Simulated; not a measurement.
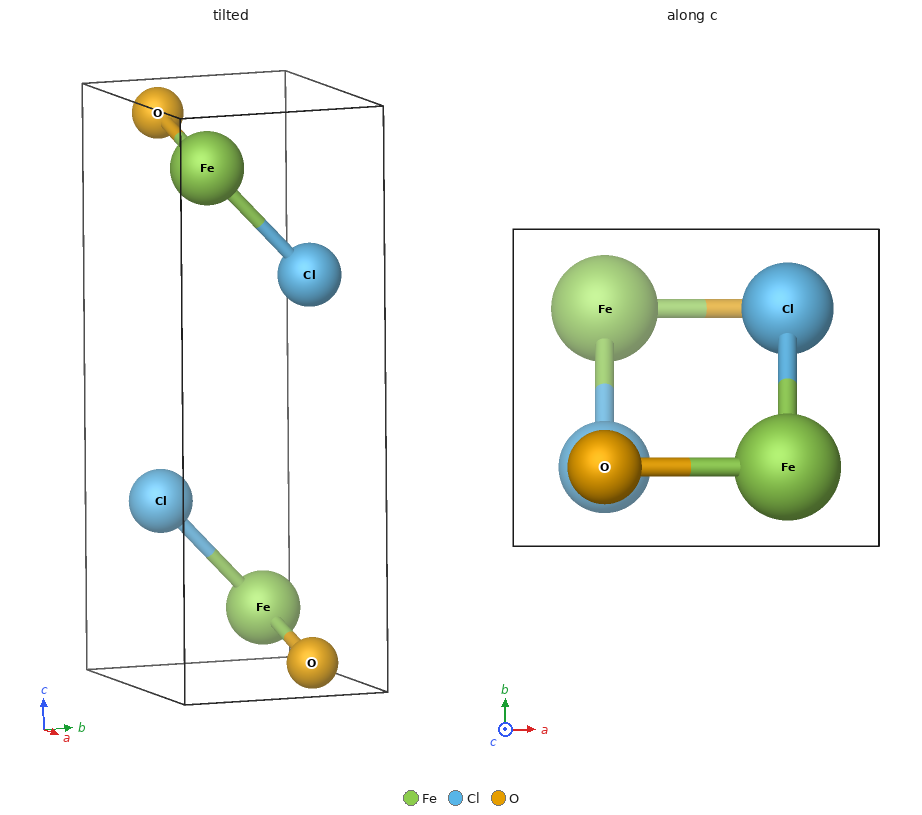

Structure drawing (ball-and-stick), viewed slightly off an axis and along the c axis. The conventional unit cell is outlined; an atom on or near a face, edge or corner is repeated at each equivalent position. Cell: a = 3.85 Å, b = 3.34 Å, c = 8.96 Å, α = 90.00°, β = 91.15°, γ = 90.00°.

Its origin is a structure as deposited in the Crystallography Open Database. The cell was then strained or its atoms displaced on purpose. It went into a calculation with the program.

> What can be read from this drawing?

It has the composition FeClO. It belongs to space group P2_1/m (No. 11) and has a primitive monoclinic lattice. In the cell are 2 Fe, 2 Cl, 2 O, which makes 2 formula units. Fe is coordinated by four O and two Cl (about 2.0 to 2.1 Å to O, 2.4 Å to Cl). Cl bonds to two Fe in a bent arrangement at about 2.4 Å. The O atoms are each bonded to four Fe at about 2.0 to 2.1 Å. The bonds build FeClO layers parallel to (001).

Calculation details: DFT PBE+U, scalar-relativistic, plane waves, PAW; wavefunction cutoff 420 eV, k-points about 0.31 Å⁻¹ apart, Gaussian smearing of 0.05 eV, U_eff = 4.00 eV on Fe d, collinear spins.

> Which atoms carry magnetic moments in this run, and how do they order?

The state reached is antiferromagnetic. Sizes: Fe 3.9 μB; net moment 0.0 μB in the run's cell of 6 atoms.

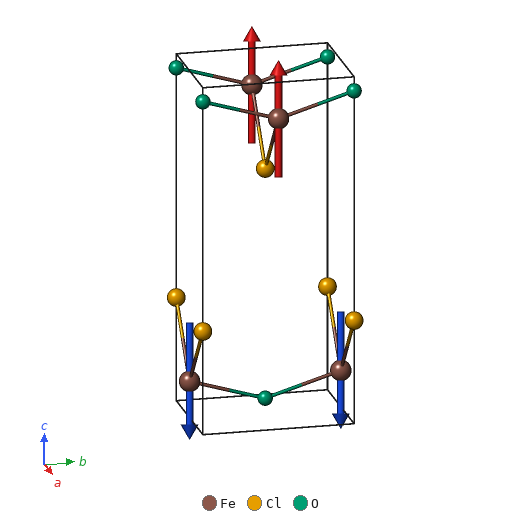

Site moments above 0.25 μB as arrows, small induced ones on non-metal atoms left out (red along the largest or up, blue against, purple across). The run's cell of 6 atoms is drawn, so axes and origin can differ from the first picture.

> What is the band gap, if any?

A semiconductor at this level, with a gap of 1.31 eV on the k-mesh.

> Is the structure relaxed at this level of theory?

No. The largest force is 0.11 eV/Å, on Fe. The pressure is 0.0 GPa, close to zero. The stress isn't hydrostatic: its largest component is 0.6 GPa in size.

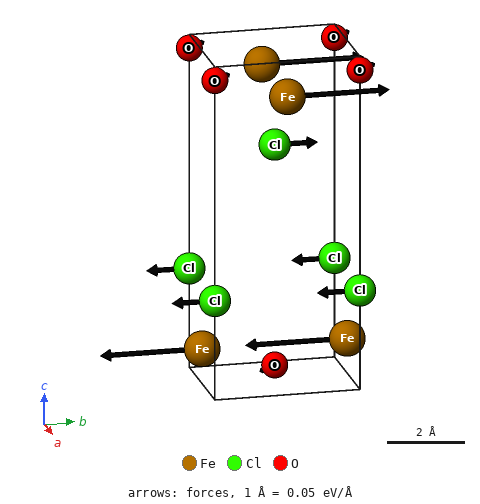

The forces as arrows. The run's cell of 6 atoms is drawn, so axes and origin can differ from the first picture.

Cost: the PBE+U single point behind this (6 atoms in its input) took 24 s on 4 threads of Arm Neoverse V1, with a peak memory of 0.74 GiB. Command: `dft run input.yaml --threads 4 --pin off --max-ram 7168MiB --backend cpu --events-out ev --progress --plain --runs-dir out`. The host was shared, so the time is rough. The program was a development build.
